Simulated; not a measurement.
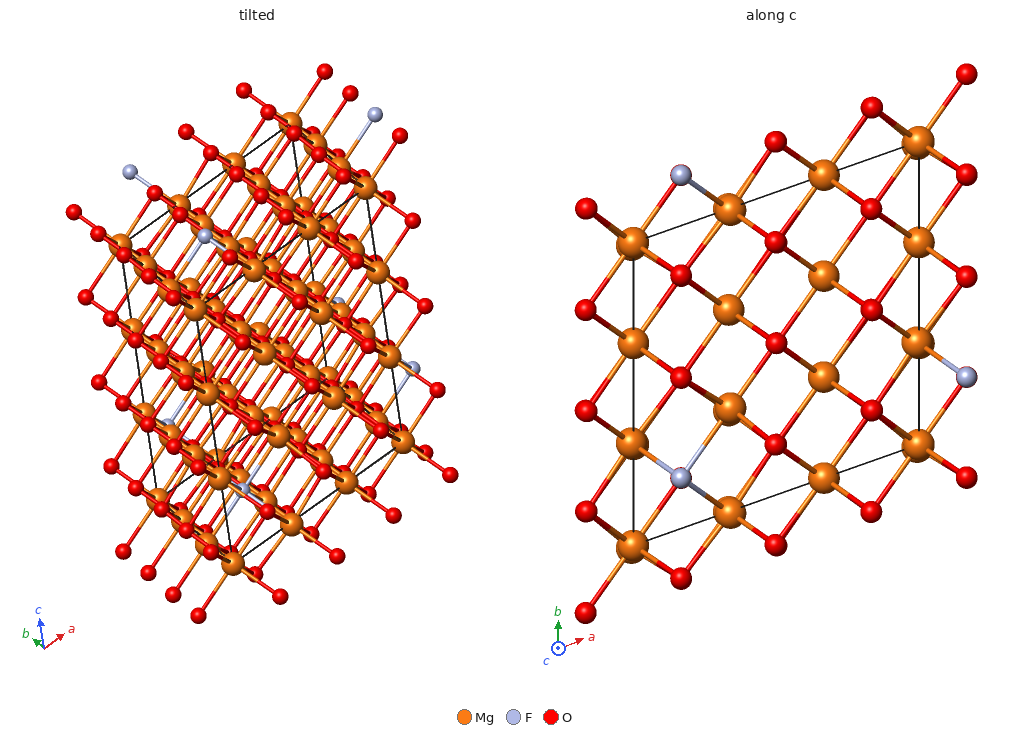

We look at a ball-and-stick model of the crystal slightly off an axis and along the c axis. The edges of the simulation cell are marked. Some neighbours outside the box are added.

Edges and angles: a = 8.56 Å, b = 8.56 Å, c = 8.56 Å, α = 60.00°, β = 60.00°, γ = 60.00°.

The composition is Mg₂₇O₂₆F.

### To which lattice type does it belong?

Face-centred cubic.

### How many neighbours does F have, and of what kind?

Each F has six Mg in an octahedral arrangement at about 2.1 Å.

### What does the coordination shell of O look like?

Each O has six Mg in an octahedral arrangement at about 2.0 Å.

### How far does the bonding extend?

The bonds build a three-dimensional framework.

The starting point was a structure as deposited in the Crystallography Open Database, repeated into a supercell with a point defect put in. The atoms were relaxed in a fixed cell with DFT, PBE, plane-wave PAW, scalar-relativistic, frozen cores.

At this level of theory the cell isn't at rest (compressed, at 35 GPa), so its distances can differ from those at equilibrium, the more so the softer the solid.

The run behind this (54 atoms in its input) needed 27 s of wall time on 4 threads of Intel Xeon 6975P-C (Granite Rapids), with a peak memory of 2.7 GiB. Command: `dft run input.yaml --threads 4 --pin off --max-ram 8192MiB --backend cpu --events-out ev --progress --plain --runs-dir out`. The host was shared, so the time is rough. The program was a development build.
